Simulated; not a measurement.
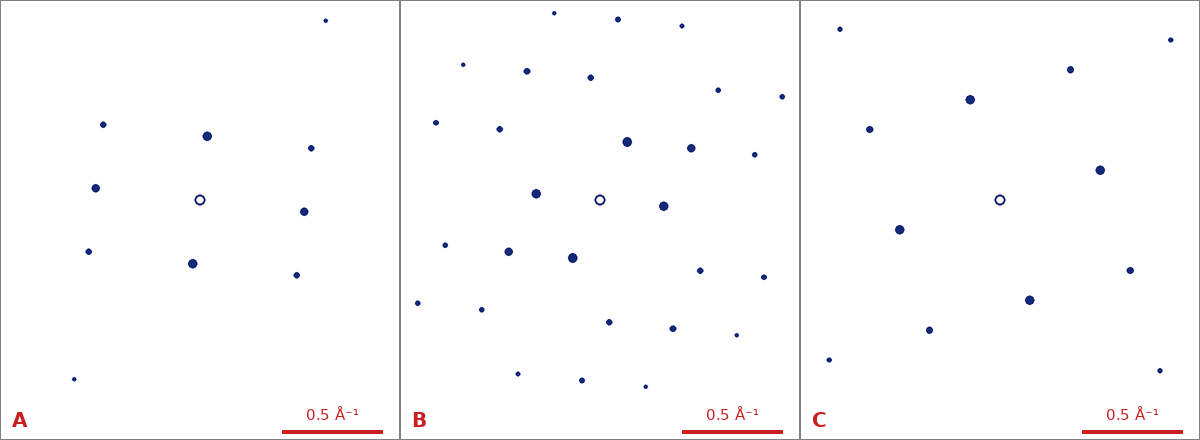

Computed electron diffraction patterns, 200 kV, single scattering only, B = 0.5 Å².

All three come from Si, space group Fd-3m (No. 227), a = 5.403 Å. Structure: coordinates from a relaxation with the program, DFT, LDA (PW92), plane waves (420 eV) with PAW, scalar-relativistic.

Q: Assign the zone axes [001], [110], [211] to A, B and C.

A: A is [211]: rectangular net of -1 1 1 at d = 3.12 Å and 0 -2 2 at d = 1.91 Å, at 90.0°. B is [110]: centred rectangular net of -1 1 -1 at d = 3.12 Å and -1 1 1 at d = 3.12 Å, at 70.5°. C is [001]: square net of 2 -2 0 at d = 1.91 Å and 2 2 0 at d = 1.91 Å, at 90.0°.

Cost: the run behind this (2 atoms in its input) took 2.1 s (wall time) on one thread (processor not recorded). The program was a development build.
